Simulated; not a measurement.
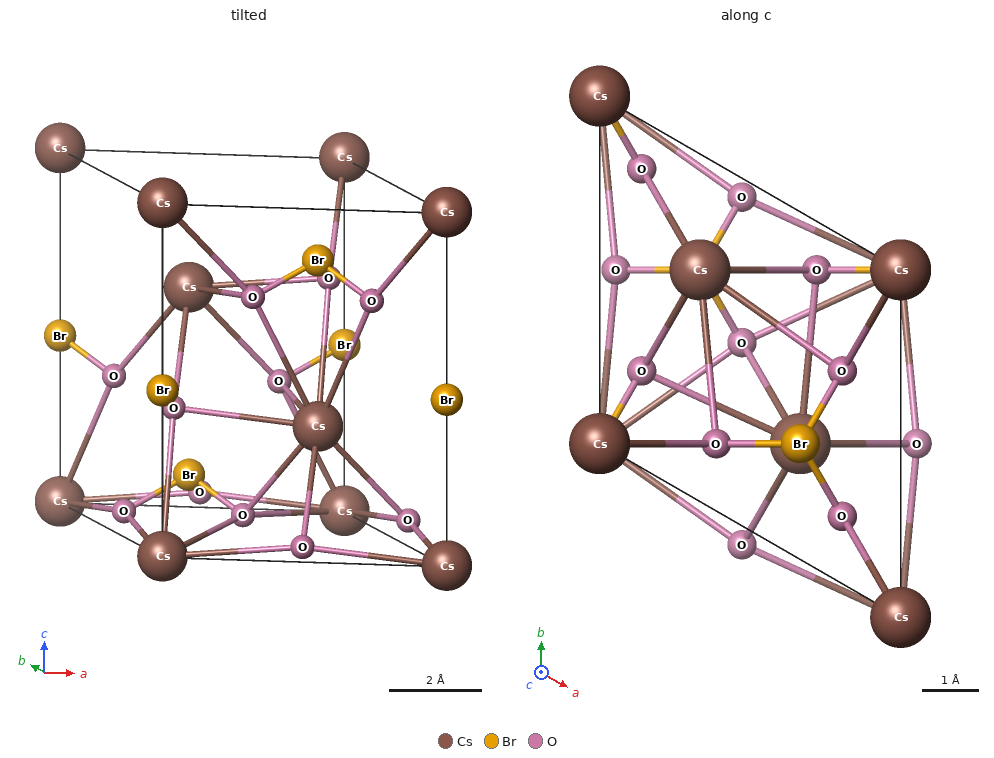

Shown here is a ball-and-stick view of the crystal, taken slightly off an axis and along the c axis. The conventional unit cell is drawn as a box.

Connected in the drawing: Br–O up to 2.16 Å, Cs–O up to 3.88 Å (cut-off distances).

**Which compound is drawn?**

CsBrO3. The cell holds 3 Cs, 3 Br, 9 O, counting shared atoms by their share.

**Give the crystal system and centring.**

Rhombohedral (trigonal R) lattice; the crystal system is trigonal.

**Determine the space group.**

R3m (No. 160), with Cs on 3a, Br on 3a and O on 9b.

Origin of the cell: a structure listed in the Materials Project. Atoms and cell were optimised with DFT LDA, scalar-relativistic, plane waves, PAW.

Run time: the LDA cell relaxation behind this (5 atoms in its input) needed 2.1 min on one thread of AMD EPYC 7R43 (Zen 3). The host was shared, so the time is rough. The program was a development build.
